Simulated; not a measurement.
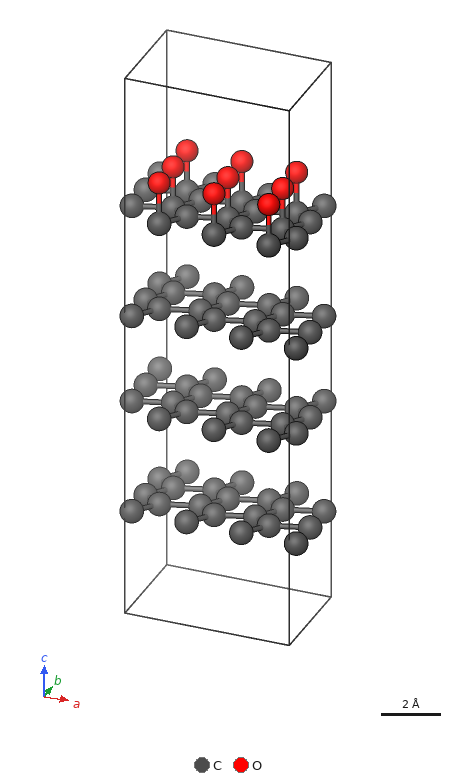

**Figure 1.** The structure as given in the input (ball-and-stick view of the 3 × 3 repeat of the cell, with the vacuum cut short, seen slightly off an axis). An atom can appear more than once, as a periodic image. Near neighbours in the periodic cell (some may lie outside the picture): C has 3 C at 1.42 Å; C has 3 C at 1.42 Å and 1 O at 1.42 Å; O has 1 C at 1.42 Å.

**Run report: C₈O, geometry relaxation (part 1 of 2)**

System: C₈O (slab, 9 atoms in the cell).
Method: DFT PBE+D3(BJ), scalar-relativistic, plane waves, PAW, no spin polarisation.

The structure derives from a Materials Project entry. The input holds or restrains some coordinates. It belongs to a series of runs on one base structure; here: O put at a top C site.

## Input
```yaml
crystal:
  lattice:
    - [2.4655379958, 0.0, 0.0]
    - [-1.2327689979, 2.1341461202, 0.0]
    - [0.0, 0.0, 29.1985170553]
  atoms:
    - { symbol: C, position: [0.0833101793, 0.1666203587, 0.2911106747] }
    - { symbol: C, position: [0.4166898206, 0.8333796413, 0.2911106747] }
    - { symbol: C, position: [0.5833101794, 0.1666203587, 0.4075389574] }
    - { symbol: C, position: [0.9166898206, 0.8333796413, 0.4075389574] }
    - { symbol: C, position: [0.0833101793, 0.1666203587, 0.5239644132] }
    - { symbol: C, position: [0.4166898206, 0.8333796413, 0.5239644132] }
    - { symbol: C, position: [0.5833101794, 0.1666203587, 0.640392696] }
    - { symbol: C, position: [0.9166898206, 0.8333796413, 0.640392696] }
    - { symbol: O, position: [0.5833101794, 0.1666203587, 0.6890253028] }
basis:
  ecutwfc: 420
kpoints:
  mp_grid: { grid: [12, 12, 1] }
hamiltonian:
  xc: pbe
  dispersion: d3bj
scf:
  occupations: { method: gaussian, width: 0.1 }
output:
  forces: true
  eigenvalues: true
  write_density: true
  write_potential: true
  elf: true
  volumetric_format: npy
relax:
  adjacent_minimum: "off"
  f_tol: 0.03
  max_steps: 70
  constraints: [{ sites: [0, 1, 2, 3] }]
efield:
  axis: 3
  dipole_correction: true
  ramp_width: 0.04
```

Machine: 2 threads of Intel Xeon @ 2.50GHz (Skylake/Cascade Lake), 32 GiB of memory available, shared host.

Command:
```bash
dft run input.yaml --threads 2 --pin off --max-ram 5120MiB --backend cpu --events-out ev --progress --plain --runs-dir out
```

## Output
```
Engine: dft, x86_64-unknown-linux-gnu
Pseudopotentials: kind: paw
Pseudopotential: C, paw, valence charge 4, recommended cutoff 420 eV (normal), C.paw
Pseudopotential: O, paw, valence charge 6, recommended cutoff 420 eV (normal), O.paw
Functional definition: PBE
  parameter kappa = 0.804
  parameter beta = 0.06672455060314922
  exchange = pbe_x(kappa = kappa, mu = beta*pi^2/3)
  correlation = pbe_c(beta = beta)
Crystal: 9 atoms, lattice volume = 153.637 Å³
Basis set: ecut = 420 eV, 2887 PW (Γ), exchange–correlation on 36×36×400 points (8 copies of the dense FFT grid, shifted against one another)
Bands: 28, of which v1, the nominal top of the filled ones, is band 19 counted from 1 (18 counted from 0)
Symmetry: 2 space group operations
Space group: Cm (ITA 8), of the structure as read, at distance tolerance 5.4e-5 Å
k-points: 43 of 144 (time reversal used)
Non-local potential: C, projectors of the file, l = 0: 2, l = 1: 2, l = 2: 1
Non-local potential: O, projectors of the file, l = 0: 2, l = 1: 2, l = 2: 1
PAW form: soft (Blöchl's): semilocal exchange-correlation on the pseudo side does not see the compensation charge
PAW one-centre angular grid: C, 110 points (default); XC on 64 Gauss nodes
PAW one-centre angular grid: O, 110 points (default); XC on 64 Gauss nodes
Initial density: superposition of atomic densities (neutral atoms: chi_scale 0, normalization atom), corrected by the library's trained network
Initial wavefunctions: pseudopotential atomic-orbital guess
Functional: x = pbe(κ = 0.804, μ = 0.2195149727645171), c = pbe(β = 0.06672455060314922)
SCF iter   1: F=—  HF=-2570.621273 eV  |F-HF|=—  |Δ(HF+E_count)|=         —  Δρ=1.08e-2  dr2=8.99e-1  ethr=1.77e-3  p=-0.151 e·Å  D=-1.78e-1 V/Å  ΔV_dip=5.20 eV  dr2_dipole=5.38e-1  V_vac-E_F(+/−)=8.68/3.48 eV  ⟨swp⟩=9.1  Hψ=7862  notcnv=0  defer=36
efield: sawtooth ramp at fractional position 0.9701 (placed from the atoms, in the widest stretch of the axis that holds none; the zero of the levels goes with the place), width 0.0400; the density the first Hamiltonian is built on has a dipole p = -0.151 e·Å; the dipole correction subtracts the counter field D = -1.78e-1 V/Å, which shifts the + side's vacuum level by +5.20 eV against the − side's; the planar-averaged density in the ramp window peaks in size at 2.3e-5 e/Å³
preconditioner: auto → LDOS  [metal: Δε(μ)=0.100 eV  Ē_g=15.220 eV  σ=0.100 eV  W_gap=0.48  n_scr=20 (ndim 8)  ℏωp=18.5 eV  f_vac=0.497  D(μ)=1.27/eV (n_scr^D=10)  β→1.0]
SCF iter   2: F=—  HF=-2570.562658 eV  |F-HF|=—  |Δ(HF+E_count)|=   5.86e-2  Δρ=6.39e-3  dr2=2.95e-1  ethr=1.77e-3  p=-0.079 e·Å  D=-9.29e-2 V/Å  ΔV_dip=2.71 eV  dr2_dipole=6.41e-2  V_vac-E_F(+/−)=6.52/3.81 eV  ⟨swp⟩=3.0  Hψ=2295  notcnv=0  defer=130
SCF iter   3: F=—  HF=-2570.555112 eV  |F-HF|=—  |Δ(HF+E_count)|=   7.55e-3  Δρ=4.94e-3  dr2=1.67e-1  ethr=7.78e-4  p=-0.081 e·Å  D=-9.50e-2 V/Å  ΔV_dip=2.77 eV  dr2_dipole=2.01e-3  V_vac-E_F(+/−)=7.17/4.40 eV  ⟨swp⟩=3.1  Hψ=2379  notcnv=0  defer=146
SCF iter   4: F=—  HF=-2570.526373 eV  |F-HF|=—  |Δ(HF+E_count)|=   2.87e-2  Δρ=7.11e-4  dr2=2.20e-3  ethr=4.41e-4  p=-0.079 e·Å  D=-9.28e-2 V/Å  ΔV_dip=2.71 eV  dr2_dipole=1.50e-6  V_vac-E_F(+/−)=6.92/4.21 eV  ⟨swp⟩=2.3  Hψ=2062  notcnv=0  defer=130
SCF iter   5: F=—  HF=-2570.526318 eV  |F-HF|=—  |Δ(HF+E_count)|=   5.47e-5  Δρ=1.99e-4  dr2=4.96e-5  ethr=5.80e-6  p=-0.078 e·Å  D=-9.23e-2 V/Å  ΔV_dip=2.70 eV  dr2_dipole=1.47e-6  V_vac-E_F(+/−)=6.94/4.25 eV  ⟨swp⟩=2.1  Hψ=1774  notcnv=0  defer=133
SCF iter   6: F=—  HF=-2570.526460 eV  |F-HF|=—  |Δ(HF+E_count)|=   1.42e-4  Δρ=7.31e-5  dr2=1.29e-5  ethr=5.92e-8  p=-0.079 e·Å  D=-9.27e-2 V/Å  ΔV_dip=2.71 eV  dr2_dipole=1.43e-8  V_vac-E_F(+/−)=6.94/4.24 eV  ⟨swp⟩=25.1  Hψ=15163  notcnv=0
SCF iter   7: F=-2570.526493 eV  HF=-2570.526480 eV  |F-HF|=1.31e-5  |Δ(HF+E_count)|=   2.05e-5  Δρ=2.99e-5  dr2=8.04e-7  ethr=3.40e-8  p=-0.079 e·Å  D=-9.26e-2 V/Å  ΔV_dip=2.70 eV  dr2_dipole=2.88e-9  V_vac-E_F(+/−)=6.94/4.24 eV  ⟨swp⟩=16.2  Hψ=11130  notcnv=0
SCF 1 converged in 7 iterations: F = -2570.526493 eV  dr2 = 8.04e-7
  greatest PAW one-centre occupation: 0.897 electrons in one spin orbital (limit 2), on the O atom at site 8 (counted from 0), in its partial waves of l = 0
relax step   1: F+E_penalty+E_count = -2570.52649342 eV  Δ(F+E_penalty+E_count) = +0.000e0 eV  max|allowed force component| = 3.227e0 eV/Å  Δτ_max = 0.0000 Å  (7 SCF iters, dr2 threshold 2.25e-5 eV, accepted)
Initial density: handed on by an earlier stage of this run
Initial wavefunctions: those handed on with the density
SCF iter   1: F=—  HF=-2571.053099 eV  |F-HF|=—  |Δ(HF+E_count)|=         —  Δρ=3.46e-2  dr2=1.25e0  ethr=3.10e-3  p=-0.079 e·Å  D=-9.26e-2 V/Å  ΔV_dip=2.70 eV  dr2_dipole=3.98e-2  V_vac-E_F(+/−)=7.07/4.37 eV  ⟨swp⟩=5.3  Hψ=5031  notcnv=0  defer=38
efield: sawtooth ramp at fractional position 0.9701 (handed on by an earlier solve), width 0.0400; the density the first Hamiltonian is built on has a dipole p = -0.079 e·Å; the dipole correction subtracts the counter field D = -9.26e-2 V/Å, which shifts the + side's vacuum level by +2.70 eV against the − side's; the planar-averaged density in the ramp window peaks in size at 3.4e-6 e/Å³
preconditioner: auto → LDOS  [metal: Δε(μ)=0.028 eV  Ē_g=15.241 eV  σ=0.100 eV  W_gap=0.16  n_scr=20 (ndim 8)  ℏωp=18.5 eV  f_vac=0.503  D(μ)=1.07/eV (n_scr^D=10)  β→1.0]
SCF iter   2: F=—  HF=-2571.169712 eV  |F-HF|=—  |Δ(HF+E_count)|=   1.17e-1  Δρ=1.81e-2  dr2=1.72e0  ethr=3.10e-3  p=-0.079 e·Å  D=-9.28e-2 V/Å  ΔV_dip=2.71 eV  dr2_dipole=1.22e-3  V_vac-E_F(+/−)=6.85/4.14 eV  ⟨swp⟩=3.4  Hψ=2876  notcnv=0  defer=143
SCF iter   3: F=—  HF=-2570.739338 eV  |F-HF|=—  |Δ(HF+E_count)|=   4.30e-1  Δρ=3.66e-3  dr2=3.90e-2  ethr=3.10e-3  p=-0.081 e·Å  D=-9.56e-2 V/Å  ΔV_dip=2.79 eV  dr2_dipole=1.25e-4  V_vac-E_F(+/−)=7.04/4.25 eV  ⟨swp⟩=3.2  Hψ=2138  notcnv=0  defer=146
SCF iter   4: F=—  HF=-2570.730005 eV  |F-HF|=—  |Δ(HF+E_count)|=   9.33e-3  Δρ=1.17e-3  dr2=5.07e-3  ethr=1.03e-4  p=-0.083 e·Å  D=-9.76e-2 V/Å  ΔV_dip=2.85 eV  dr2_dipole=1.82e-6  V_vac-E_F(+/−)=7.06/4.21 eV  ⟨swp⟩=2.3  Hψ=2216  notcnv=0  defer=136
SCF iter   5: F=—  HF=-2570.729329 eV  |F-HF|=—  |Δ(HF+E_count)|=   6.76e-4  Δρ=4.68e-4  dr2=4.44e-4  ethr=1.34e-5  p=-0.082 e·Å  D=-9.65e-2 V/Å  ΔV_dip=2.82 eV  dr2_dipole=2.29e-5  V_vac-E_F(+/−)=7.05/4.23 eV  ⟨swp⟩=2.0  Hψ=1490  notcnv=0  defer=136
SCF iter   6: F=—  HF=-2570.729358 eV  |F-HF|=—  |Δ(HF+E_count)|=   2.88e-5  Δρ=1.09e-4  dr2=2.64e-5  ethr=2.63e-7  p=-0.082 e·Å  D=-9.69e-2 V/Å  ΔV_dip=2.83 eV  dr2_dipole=4.75e-6  V_vac-E_F(+/−)=7.04/4.21 eV  ⟨swp⟩=23.7  Hψ=14357  notcnv=0
SCF iter   7: F=-2570.729361 eV  HF=-2570.729360 eV  |F-HF|=7.74e-7  |Δ(HF+E_count)|=   2.28e-6  Δρ=3.96e-5  dr2=3.39e-6  ethr=6.96e-8  p=-0.082 e·Å  D=-9.66e-2 V/Å  ΔV_dip=2.82 eV  dr2_dipole=2.86e-7  V_vac-E_F(+/−)=7.04/4.22 eV  ⟨swp⟩=17.9  Hψ=11720  notcnv=0
SCF 2 converged in 7 iterations: F = -2570.729361 eV  dr2 = 3.39e-6
  Residual-converged pass: ⟨swp⟩=1.0  Hψ=1376  notcnv=0  max |occ|·‖R‖ = 7.0e-9 eV (tolerance 1.0e-8 eV)  dr2=3.39e-6  dr2_onsite=3.52e-8  max |Δocc| = 1.1e-10
  greatest PAW one-centre occupation: 0.895 electrons in one spin orbital (limit 2), on the O atom at site 8 (counted from 0), in its partial waves of l = 0
relax step   2: F+E_penalty+E_count = -2570.72936066 eV  Δ(F+E_penalty+E_count) = -2.029e-1 eV  max|allowed force component| = 2.242e0 eV/Å  Δτ_max = 0.1950 Å  (7 SCF iters, dr2 threshold 1.00e-4 eV, accepted)
[... from here on the SCF iterations and repeated set-up lines of each step are left out, up to the last step ...]
SCF 3 converged in 10 iterations: F = -2570.971932 eV  dr2 = 3.36e-6
relax step   3: F+E_penalty+E_count = -2570.97193233 eV  Δ(F+E_penalty+E_count) = -2.426e-1 eV  max|allowed force component| = 1.496e0 eV/Å  Δτ_max = 0.1957 Å  (10 SCF iters, dr2 threshold 1.00e-4 eV, accepted)
SCF 4 converged in 9 iterations: F = -2571.044692 eV  dr2 = 6.71e-6
relax step   4: F+E_penalty+E_count = -2571.04469193 eV  Δ(F+E_penalty+E_count) = -7.276e-2 eV  max|allowed force component| = 5.571e-1 eV/Å  Δτ_max = 0.1635 Å  (9 SCF iters, dr2 threshold 1.00e-4 eV, accepted)
SCF 5 converged in 8 iterations: F = -2571.062073 eV  dr2 = 5.68e-6
relax step   5: F+E_penalty+E_count = -2571.06207255 eV  Δ(F+E_penalty+E_count) = -1.738e-2 eV  max|allowed force component| = 7.695e-2 eV/Å  Δτ_max = 0.1429 Å  (8 SCF iters, dr2 threshold 4.30e-5 eV, accepted)
SCF 6 converged in 10 iterations: F = -2571.063411 eV  dr2 = 9.28e-10
relax step   6: F+E_penalty+E_count = -2571.06341089 eV  Δ(F+E_penalty+E_count) = -1.338e-3 eV  max|allowed force component| = 3.306e-2 eV/Å  Δτ_max = 0.0583 Å  (10 SCF iters, accepted)
SCF 7 converged in 10 iterations: F = -2571.064305 eV  dr2 = 1.12e-8
relax step   7: F+E_penalty+E_count = -2571.06430486 eV  Δ(F+E_penalty+E_count) = -8.940e-4 eV  max|allowed force component| = 3.880e-2 eV/Å  Δτ_max = 0.0749 Å  (10 SCF iters, accepted)
SCF 8 converged in 10 iterations: F = -2571.065705 eV  dr2 = 4.03e-8
relax step   8: F+E_penalty+E_count = -2571.06570490 eV  Δ(F+E_penalty+E_count) = -1.400e-3 eV  max|allowed force component| = 8.489e-2 eV/Å  Δτ_max = 0.1270 Å  (10 SCF iters, accepted)
SCF 9 converged in 9 iterations: F = -2571.071217 eV  dr2 = 3.09e-7
relax step   9: F+E_penalty+E_count = -2571.07121696 eV  Δ(F+E_penalty+E_count) = -5.512e-3 eV  max|allowed force component| = 1.621e-1 eV/Å  Δτ_max = 0.1951 Å  (9 SCF iters, dr2 threshold 7.21e-6 eV, accepted)
SCF 10 converged in 6 iterations: F = -2571.079951 eV  dr2 = 5.26e-6
relax step  10: F+E_penalty+E_count = -2571.07995057 eV  Δ(F+E_penalty+E_count) = -8.734e-3 eV  max|allowed force component| = 1.558e-1 eV/Å  Δτ_max = 0.1950 Å  (6 SCF iters, dr2 threshold 2.63e-5 eV, accepted)
SCF 11 converged in 6 iterations: F = -2571.089376 eV  dr2 = 7.55e-6
relax step  11: F+E_penalty+E_count = -2571.08937632 eV  Δ(F+E_penalty+E_count) = -9.426e-3 eV  max|allowed force component| = 1.509e-1 eV/Å  Δτ_max = 0.1929 Å  (6 SCF iters, dr2 threshold 2.24e-5 eV, accepted)
SCF 12 converged in 7 iterations: F = -2571.094654 eV  dr2 = 5.45e-6
relax step  12: F+E_penalty+E_count = -2571.09465363 eV  Δ(F+E_penalty+E_count) = -5.277e-3 eV  max|allowed force component| = 2.799e-1 eV/Å  Δτ_max = 0.1953 Å  (7 SCF iters, dr2 threshold 2.10e-5 eV, accepted)
SCF 13 converged in 7 iterations: F = -2571.088586 eV  dr2 = 1.44e-6
relax step  13: F+E_penalty+E_count = -2571.08858625 eV  Δ(F+E_penalty+E_count) = +6.067e-3 eV  max|allowed force component| = 7.762e-1 eV/Å  Δτ_max = 0.1913 Å  (7 SCF iters, dr2 threshold 7.35e-5 eV, rejected (line search))
SCF 14 converged in 10 iterations: F = -2571.098576 eV  dr2 = 6.09e-10
relax step  14: F+E_penalty+E_count = -2571.09857635 eV  Δ(F+E_penalty+E_count) = -3.923e-3 eV  max|allowed force component| = 7.833e-2 eV/Å  Δτ_max = 0.0921 Å  (10 SCF iters, accepted)
SCF 15 converged in 10 iterations: F = -2571.100086 eV  dr2 = 3.42e-10
relax step  15: F+E_penalty+E_count = -2571.10008581 eV  Δ(F+E_penalty+E_count) = -1.509e-3 eV  max|allowed force component| = 1.084e-1 eV/Å  Δτ_max = 0.0957 Å  (10 SCF iters, accepted)
SCF 16 converged in 10 iterations: F = -2571.101328 eV  dr2 = 5.00e-10
relax step  16: F+E_penalty+E_count = -2571.10132850 eV  Δ(F+E_penalty+E_count) = -1.243e-3 eV  max|allowed force component| = 6.831e-2 eV/Å  Δτ_max = 0.1479 Å  (10 SCF iters, dr2 threshold 9.20e-7 eV, accepted)
SCF 17 converged in 10 iterations: F = -2571.101562 eV  dr2 = 3.58e-11
relax step  17: F+E_penalty+E_count = -2571.10156175 eV  Δ(F+E_penalty+E_count) = -2.333e-4 eV  max|allowed force component| = 2.284e-2 eV/Å  Δτ_max = 0.0124 Å  (10 SCF iters, dr2 threshold 1.85e-6 eV, accepted)
iter 1 solved again at ethr=1.00e-12 eV; its pass at ethr=3.10e-3 eV (dr2=2.80e-10 eV) is discarded
SCF iter   1: F=—  HF=-2571.101603 eV  |F-HF|=—  |Δ(HF+E_count)|=         —  Δρ=7.76e-7  dr2=2.41e-10  ethr=1.00e-12  p=-0.094 e·Å  D=-1.10e-1 V/Å  ΔV_dip=3.22 eV  dr2_dipole=2.52e-14  V_vac-E_F(+/−)=7.45/4.23 eV  ⟨swp⟩=2.9  Hψ=4363  notcnv=0
efield: sawtooth ramp at fractional position 0.9701 (handed on by an earlier solve), width 0.0400; the density the first Hamiltonian is built on has a dipole p = -0.094 e·Å; the dipole correction subtracts the counter field D = -1.10e-1 V/Å, which shifts the + side's vacuum level by +3.22 eV against the − side's; the planar-averaged density in the ramp window peaks in size at 1.8e-6 e/Å³
preconditioner: auto → LDOS  [metal: Δε(μ)=0.011 eV  Ē_g=15.251 eV  σ=0.100 eV  W_gap=0.06  n_scr=20 (ndim 8)  ℏωp=18.5 eV  f_vac=0.503  D(μ)=1.26/eV (n_scr^D=10)  β→1.0]
SCF iter   2: F=-2571.101562 eV  HF=-2571.101562 eV  |F-HF|=2.14e-9  |Δ(HF+E_count)|=   4.12e-5  Δρ=7.46e-7  dr2=2.67e-10  ethr=1.00e-12  p=-0.094 e·Å  D=-1.10e-1 V/Å  ΔV_dip=3.22 eV  dr2_dipole=1.86e-15  V_vac-E_F(+/−)=7.45/4.23 eV  ⟨swp⟩=11.1  Hψ=8588  notcnv=0
SCF 18 converged in 2 iterations: F = -2571.101562 eV  dr2 = 2.67e-10
relax step  18: F+E_penalty+E_count = -2571.10156175 eV  Δ(F+E_penalty+E_count) = +2.165e-10 eV  max|allowed force component| = 2.285e-2 eV/Å  Δτ_max = 0.0000 Å  (2 SCF iters, accepted)
```

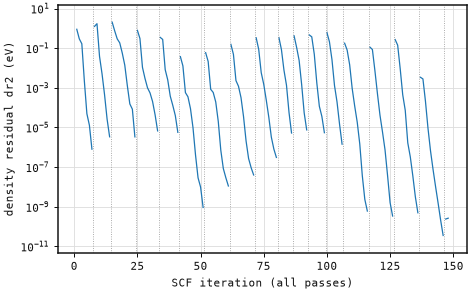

**Figure 2.** Convergence of the self-consistent field: density residual dr2 against the SCF iteration. The dotted lines part the SCF passes of the relaxation: geometry steps, rejected trials and re-solves on a re-selected basis. The 18 passes take 2 to 10 iterations each, 148 in all.

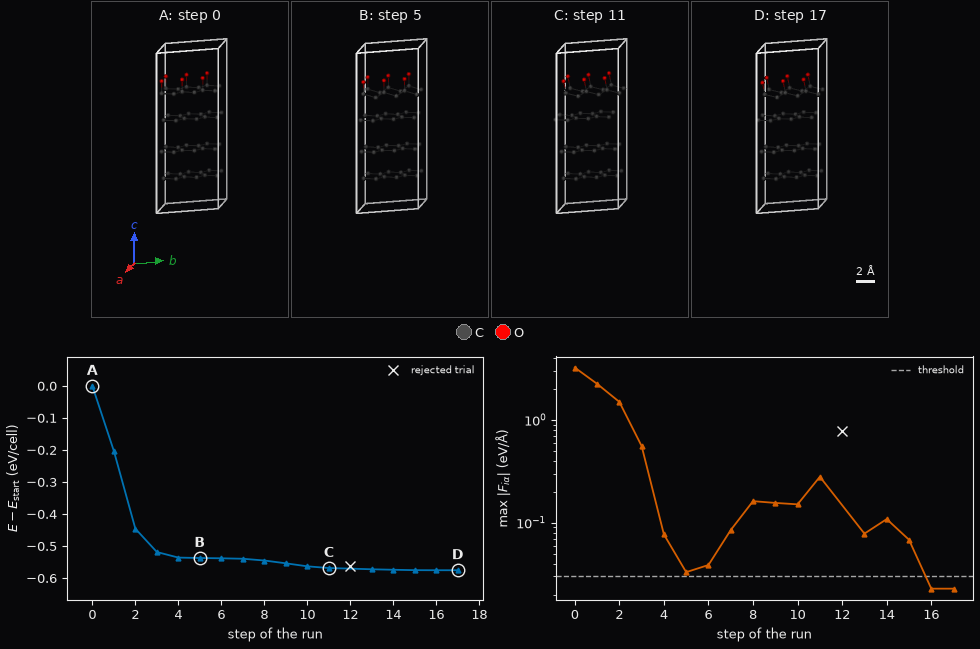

**Figure 3.** Frames of the restrained relaxation (ball-and-stick view of the 2 × 3 repeat of the cell, with the vacuum cut short, seen slightly off an axis) above the curves, on which the letters mark them (the first geometry is step 0 here and step 1 in the log).

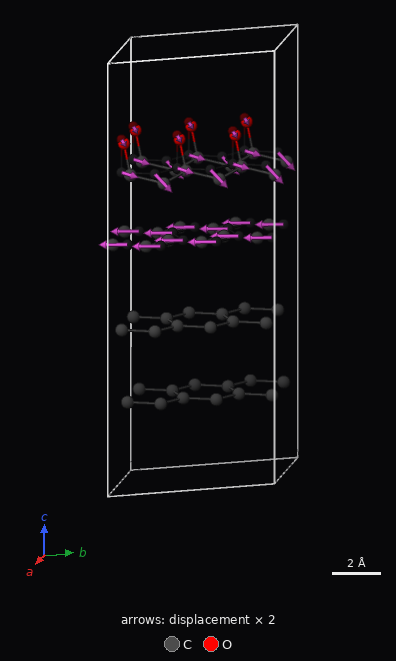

**Figure 4.** Start (faint) and end (solid) with the displacements as pink arrows, magnified 2 times (ball-and-stick view of the 2 × 3 repeat of the cell, with the vacuum cut short, seen slightly off an axis). The largest moves, 0.63 Å, are those of C5 and C6. Largest moves by element: C 0.63 Å, O 0.19 Å. The cell stays as it was. Among the contacts that change: C7–O9 1.420 → 1.384 Å, C7–C8 1.423 → 1.458 Å. Among the angles that change: C8–C7–O9 90.0° → 112.9°, C8–C7–O9 90.0° → 95.7°, C8–C7–C8 120.0° → 115.9°. After 17 geometry steps the energy has fallen by 0.575 eV per cell of the calculation. The largest force component goes from 3.2 to 0.023 eV/Å. The line search rejected the trial step at point 12 (counted from 0) and went back. (Atoms are counted from 1 in the order of the input.)

```
WARN: The output density's exchange-correlation potential varies sharply where the density is thin. Do not read a vacuum level from v_tot or v_xc, or from such a field of the output density. On a cell that repeats whose density bears no net charge and no dipole along the vacuum's axis use v_es (v_loc + v_h of the components); under efield.dipole_correction with no amplitude use v_es + v_field, which holds any external_charges[].barrier, or the levels of the report's work_function block, which leave it out; under a non-zero efield.amplitude the vacuum is tilted and has no level; on a cell that repeats and bears such a dipole with no correction it is tilted too, and efield.dipole_correction with no amplitude gives each side of its ramp a level where efield: is served; in a cell that repeats whose density bears a net charge (total_charge, or a fill off its count) it is curved and has none; of a slab under crystal.periodic whose density bears no net charge use v_es, which has a level on each side, short of where the two are joined; of another it falls or rises all the way out and has none; of a slab beside external_charges read slab_vacuum_level instead, which it has where they leave it neutral. The grid or the basis barely resolves most such structure, and the values can differ between equally converged runs; as a rule a tighter scf.convergence.dr2_threshold does not remove it. Where the density itself ripples (under the LDA too) a higher basis.ecutwfc lessens it. The files hold the spikes' plane waves up to the density's cutoff. Files: v_tot_of_output_density and the like, and their columns of v_z.tsv (output.write_potential); v_xc_of_output_density and the like, and their columns of v_comp_z.tsv (output.write_potential_components). Measured: with its Gaussian average of σ = 0.25 Å subtracted twice, the exchange-correlation potential is over 0.1 eV at 25 of the grid points where the equally averaged density (valence and model cores) is under 1e-3 e/Å³, and 0.175 eV at the most among them, at an averaged density of 4.7e-8 e/Å³. The input density's (outcome.potential() and, of a run that writes arrays, v_tot and v_xc) is over 0.1 eV, so measured, at 22 points of its own thin density, 0.193 eV at the most. See output.write_potential in the manual, Limitations
SCF converged after 2 iterations
Free energy (F): -2571.101562 eV
Harris-Foulkes:  -2571.101562 eV  (|F-HF|=2.14e-9)
```

The PBE+D3(BJ) relaxation behind this (9 atoms in its input) needed 3.9 min of wall time on 2 threads of Intel Xeon Platinum 8259CL (Skylake/Cascade Lake). The machine was shared, so the time is rough. The program was a development build.
